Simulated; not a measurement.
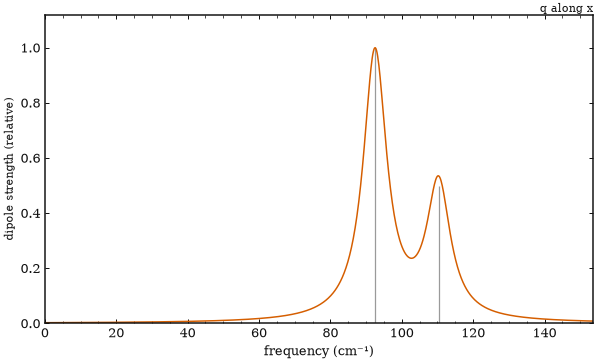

Calculation: optical phonons of an insulator on the approach to the zone centre along x, y and z with the field of polar modes, imaginary frequencies are negative; plane waves with PAW datasets. Level: PBEsol, no spin polarisation.

- wave cutoff: 420 eV
- k mesh: 6×6×6
- occupations: fixed
- pressure: 3 GPa

Structure:
```
CELL_PARAMETERS angstrom
0.00000 3.59372 3.59372
3.59372 0.00000 3.59372
3.59372 3.59372 0.00000
ATOMIC_POSITIONS crystal
Cs 0.00000 0.00000 0.00000
I 0.50000 0.50000 0.50000
```

**Figure.** Polar optical modes, transverse and longitudinal, approaching the zone centre along x for CsI, space group Fm-3m (No. 225). Lines are broadened by Lorentzians of 8 cm⁻¹ full width; the spectrum is scaled to its strongest line.

The transverse (TO, twofold) lines lie at 92.5 and the longitudinal (LO) ones at 110.3 cm⁻¹, the same along x, y and z by the cubic symmetry.

Input of the run:
```
crystal:
  lattice:
    - [0.0, 3.5937223013, 3.5937223013]
    - [3.5937223013, 0.0, 3.5937223013]
    - [3.5937223013, 3.5937223013, 0.0]
  atoms:
    - { symbol: Cs, position: [0.0, 0.0, 0.0] }
    - { symbol: I, position: [0.5, 0.5, 0.5] }
basis:
  ecutwfc: 420
kpoints:
  mp_grid: { grid: [6, 6, 6] }
hamiltonian:
  xc: pbesol
scf:
  occupations: { method: fixed }
output:
  eigenvalues: true
phonons:
  method: dfpt
  dielectric: true
  rigid_motions: translations
  eigenvectors: true
```

The PBEsol phonon run behind this needed 55 s of wall time on one thread (processor not recorded). The program was a development build.
